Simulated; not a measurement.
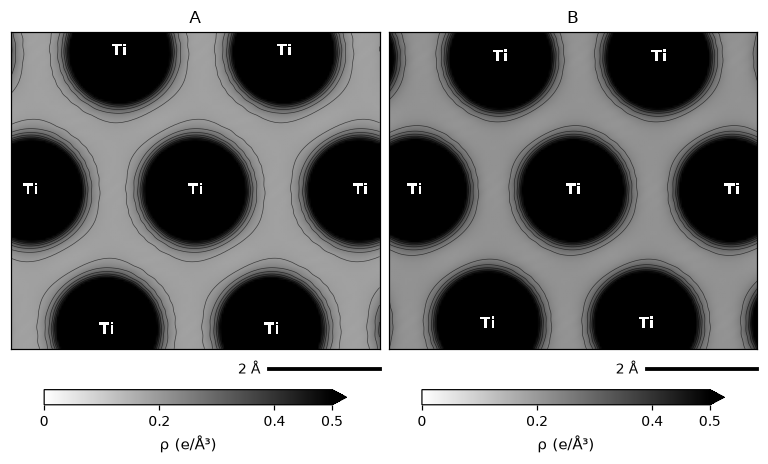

Ti. The valence pseudo-density of two cells that differ in size, on the (001) plane of each (indices in the axes of the calculation cell), at one length scale and on one colour scale; one has 16.0 and the other 18.1 Å³ an atom.

Space group I4/mmm; computed without spin polarisation.

These are results of DFT r2SCAN, scalar-relativistic, plane waves, PAW, not measurements.

The density is the valence pseudo-density of a PAW calculation; it isn't the true density close to the nuclei.

Q: Which panel shows the smaller cell, and what does the compression change?

A: Panel B is the smaller cell, by 11 % in volume. From the larger cell to the smaller, Ti–Ti goes from 2.87 to 2.76 Å, and the density at its midpoint from 0.18 to 0.21 e/Å³; the pressure goes from −4.3 to 10 GPa.

Of two timed runs behind this (r2SCAN single point), the shorter took 29 s of wall time and the longer 33 s, on one thread of Intel Xeon at 2.5 GHz (Skylake/Cascade Lake). The hosts were shared, so the times are rough. The program was a development build.
